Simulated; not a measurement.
YI3, space group R-3:H (No. 148), a = 7.710 Å, b = 7.710 Å, c = 23.450 Å, α = 90.00°, β = 90.00°, γ = 120.00°

```csv
site,Wyckoff,x,y,z
I,18f,0.6916,0.0249,0.2421
Y,6c,0.6667,0.3333,0.1667
```

Origin: the geometry relaxed with DFT, PAW plane waves, pbe.

Q: Describe the coordination of Y.

A: YI6: a slightly distorted octahedron (coordination number 6, S = 0.30; next best trigonal prism, S = 13.0). Bonds: 6 × Y–I 3.05 Å. The next neighbour, not counted, lies at 4.45 Å.

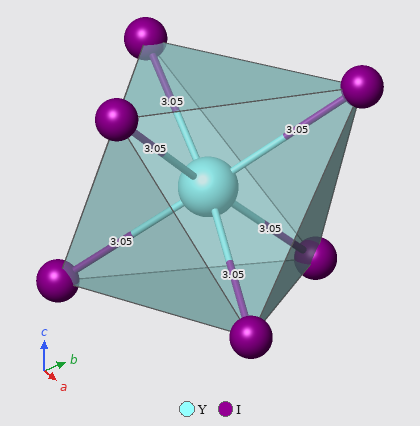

The polyhedron about Y. The shape measure S (0 to 100) is the computed least-squares distance from an ideal polyhedron; S = 0 means ideal.

Time and hardware: the run behind this (8 atoms in its input) took 3.2 min of wall time on 2 threads of Intel Xeon Platinum 8488C (Sapphire Rapids). The host was shared, so the time is rough. The program was a development build.
